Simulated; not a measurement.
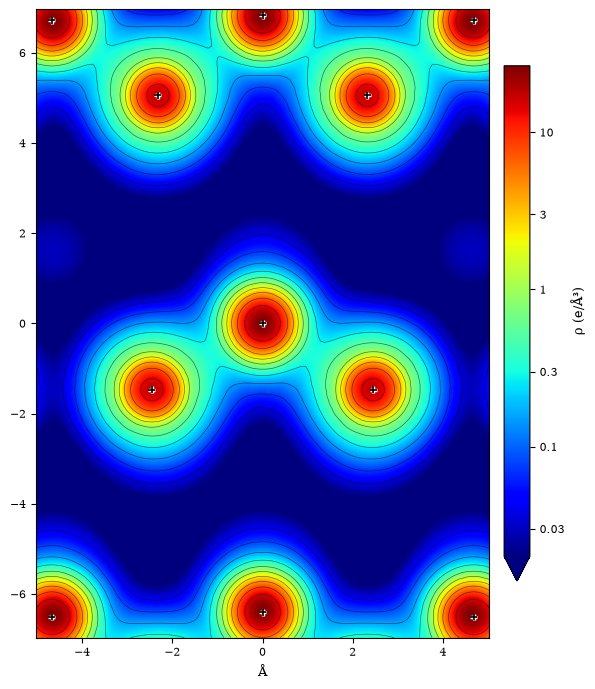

The valence pseudo-density on a plane through atoms (crosses mark nuclei in the plane).

Theory: DFT PBE, scalar-relativistic, plane waves, PAW.

Candidates:
A. SrMoO$_{4}$, a = 5.27 Å, b = 5.27 Å, c = 11.52 Å, α = 90.00°, β = 90.00°, γ = 90.00°. Space group I4₁/a; changed on purpose from its base cell (volume × 0.88, shape and atoms relaxed); computed pressure about 11 GPa in this cell; computed without spin polarisation.
B. Cd$_{7}$Te$_{8}$ (cell with a defect), a = 9.36 Å, b = 9.36 Å, c = 9.36 Å, α = 60.00°, β = 60.00°, γ = 60.00°. Spin-polarised.
C. Si$_{24}$H$_{4}$O (slab), a = 7.74 Å, b = 7.74 Å, c = 27.60 Å, α = 90.00°, β = 90.00°, γ = 120.00°. Relaxed with some atoms or directions held in place (force components of up to 0.6 eV/Å remain); the program warned that a starting moment wasn't kept; spin-polarised.

Question: Which system is this?

Answer: Candidate B: Cd$_{7}$Te$_{8}$ on the (101̄) plane of the calculation cell, which holds Cd and Te. Cd–Te (2.86 Å): the density is about 0.32 e/Å³ at the midpoint. Cd–Te (2.92 Å): the density is about 0.29 e/Å³ at the midpoint.

Wall times, where recorded: PBE fixed-volume relaxation (12 atoms), 38 s on 4 threads of Intel Xeon at 2.7 GHz; PBE relaxation (15 atoms), 12 min on 2 threads of Intel Xeon 6975P-C (Granite Rapids). The times give a sense of scale, and aren't a controlled comparison. The hosts were shared, and the program was a development build.
